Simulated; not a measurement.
System: TaN (space group P-6m2).

Computed with an electronic-structure code: plane-wave DFT, no spin polarisation; energies at scaled volumes of the given cell, shape and fractions fixed, counted from the fit's minimum, third-order Birch-Murnaghan fit. All runs: no spin polarisation.

k mesh 10×10×9; occupations Fermi–Dirac; smearing width 0.05 eV; potentials built-in PAW.

Settings that differ: r2SCAN: density cutoff 2000 eV, wave cutoff 500 eV; LDA: density cutoff 1680 eV, wave cutoff 420 eV.

What does the calculation give for the pressure against volume, with one curve for each functional? The cases: r2SCAN; LDA.

The fitted equilibrium volumes, smallest first, are LDA 10.432, r2SCAN 10.768 Å³/atom. The fitted bulk moduli, smallest first, are r2SCAN 360.6, LDA 382.4 GPa. For r2SCAN, the pressure falls from 25.17 GPa at volume 10.13 Å³/atom to −18.73 GPa at 11.42 Å³/atom, and changes sign near 10.77 Å³/atom. For LDA, the pressure falls from 11.98 GPa at volume 10.13 Å³/atom to −28.47 GPa at 11.42 Å³/atom, and changes sign near 10.43 Å³/atom.

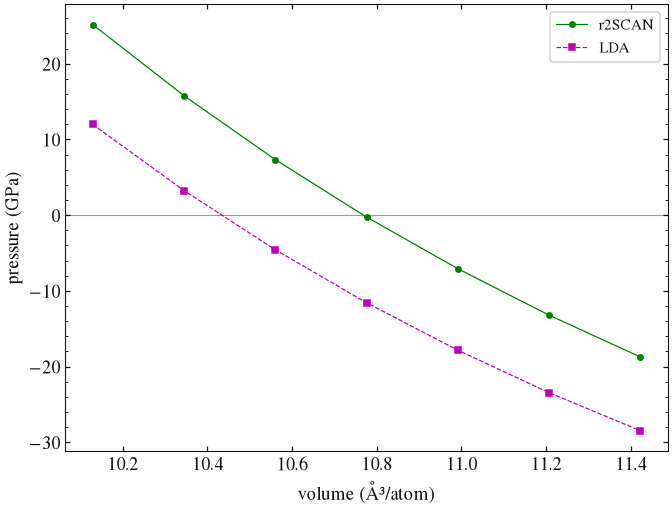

Limits of the calculation: the atomic fractions, and in a volume scan the shape, are frozen while scaling, which makes layered, chain and framework solids too stiff.

Wall times with 2 atoms in the input: LDA single point (7 runs), 0.97 to 1.4 s each; r2SCAN single point (7 runs), 2.1 to 3.3 s each; LDA equation of state, 8.3 s; r2SCAN equation of state, 18 s. They ran on 2 threads of AMD EPYC 7R13 (Zen 3). Each time covers all that its run computed. The hosts were shared, so the times are rough. The program was a development build.
